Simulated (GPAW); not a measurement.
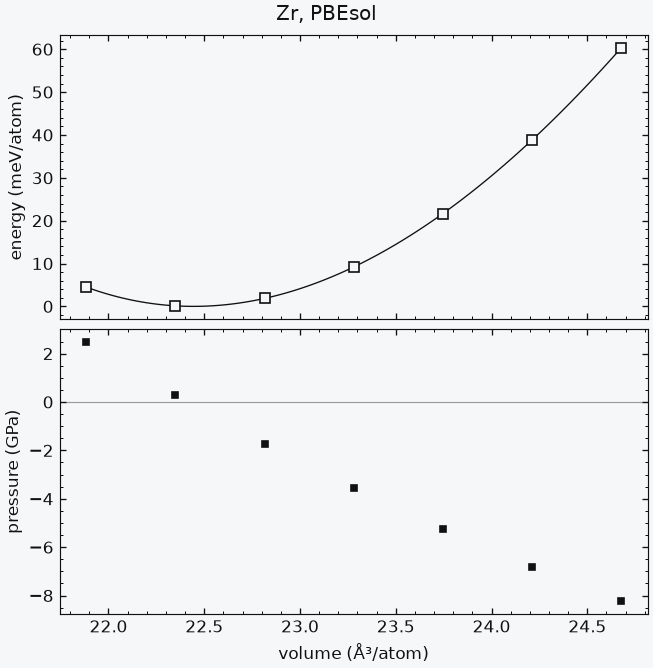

Method: PAW DFT in plane waves, on a grid or in atomic orbitals, no spin polarisation; energies at scaled volumes of the given cell, shape and fractions fixed, counted from the fit's minimum, third-order Birch-Murnaghan fit (GPAW 26.7.0). Level: PBEsol.

- k mesh: 9×9×5
- occupations: Fermi–Dirac
- smearing width: 0.05 eV
- potentials: PAW data sets made by gpaw setup for the functional
- wave cutoff: 600 eV
- program settings: basis pw

Cell as given: a = 3.232 Å, b = 3.232 Å, c = 5.147 Å, α = 90.00°, β = 90.00°, γ = 120.00°; 2 atoms.

Caption: Energy and pressure against volume for Zr, space group P6_3/mmc (No. 194).

A third-order Birch–Murnaghan fit gives V0 = 22.44 Å³/atom, B0 = 99.5 GPa and B′ = 3.2. The energy is 4.50 meV/atom at volume 21.88 Å³/atom and 60.35 meV/atom at 24.68 Å³/atom; the lowest computed point is at volume 22.35 Å³/atom (0.12 meV/atom), in a single well. The pressure falls from 2.47 GPa at volume 21.88 Å³/atom to −8.22 GPa at 24.68 Å³/atom, and changes sign near 22.41 Å³/atom.

Keep in mind: the atomic fractions, and in a volume scan the shape, are frozen while scaling, which makes layered, chain and framework solids too stiff.

The PBEsol equation of state behind this (2 atoms in its input) took 3.3 min of wall time on one thread of Arm Neoverse V1. The host was shared with other jobs, which can slow a run.
